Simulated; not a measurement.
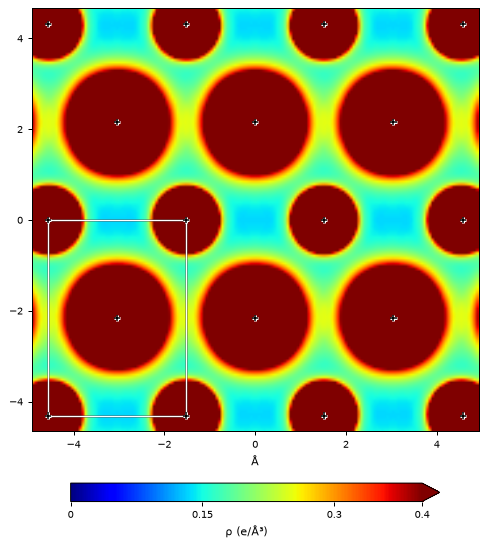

The valence pseudo-density on a plane through atoms (crosses mark nuclei in the plane).

Method: DFT LDA, scalar-relativistic, plane waves, PAW.

Candidates:
A. SnSe$_{2}$, a = 7.63 Å, b = 10.78 Å, c = 13.44 Å, α = 90.00°, β = 90.00°, γ = 90.00°. Space group Imma.
B. MgRh, a = 3.05 Å, b = 3.05 Å, c = 3.05 Å, α = 90.00°, β = 90.00°, γ = 90.00°. Space group Pm-3m; computed without spin polarisation.

Which system is this?

Answer. Candidate B: MgRh on the (11̄0) plane of the conventional cell, which holds Mg and Rh. Mg–Rh (2.64 Å): the density is about 0.27 e/Å³ at the midpoint.

Run times: of two timed runs behind this (LDA cell relaxation), the shorter took 15 s of wall time and the longer 6.4 min, on 1 to 2 threads of Arm Neoverse V2. Shared hosts; development build.
